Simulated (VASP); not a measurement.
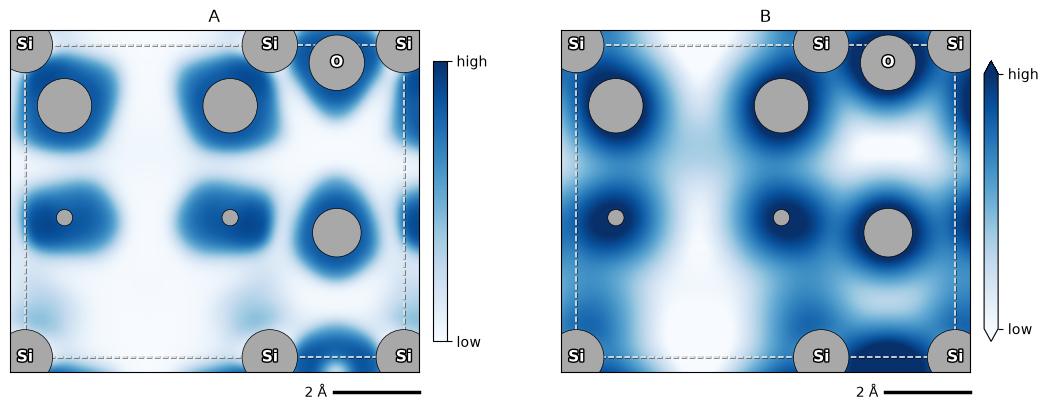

Si2N2O: 2 fields on the (011) plane of the conventional cell, with unlabelled colour scales. Grey discs cover the atomic cores.

Space group Cmc2₁; a cell that goes back to a database of computed crystals (as listed there, or changed since), not necessarily the ambient phase; computed pressure about −3 GPa in this cell.

Method: Kohn-Sham DFT of a periodic cell, HSE06, VASP PAW PBE potentials, recommended (VASP).

**Which field does each panel show? The fields are: electron localisation function and valence pseudo-density.**

Panel A: electron localisation function. Panel B: valence pseudo-density. From the grid: Si–O (1.63 Å): the density is about 1.2 e/Å³ at the midpoint; the ELF peaks at about 0.85 between the atoms (a polar covalent bond).

Timing: the HSE06 single point behind this (10 atoms in its input) took 68 min of wall time on one MPI rank of AMD EPYC 9R45 (Zen 5). Command: `mpirun -np 1 vasp_std > vasp.out`. The host was shared, so the time is rough.
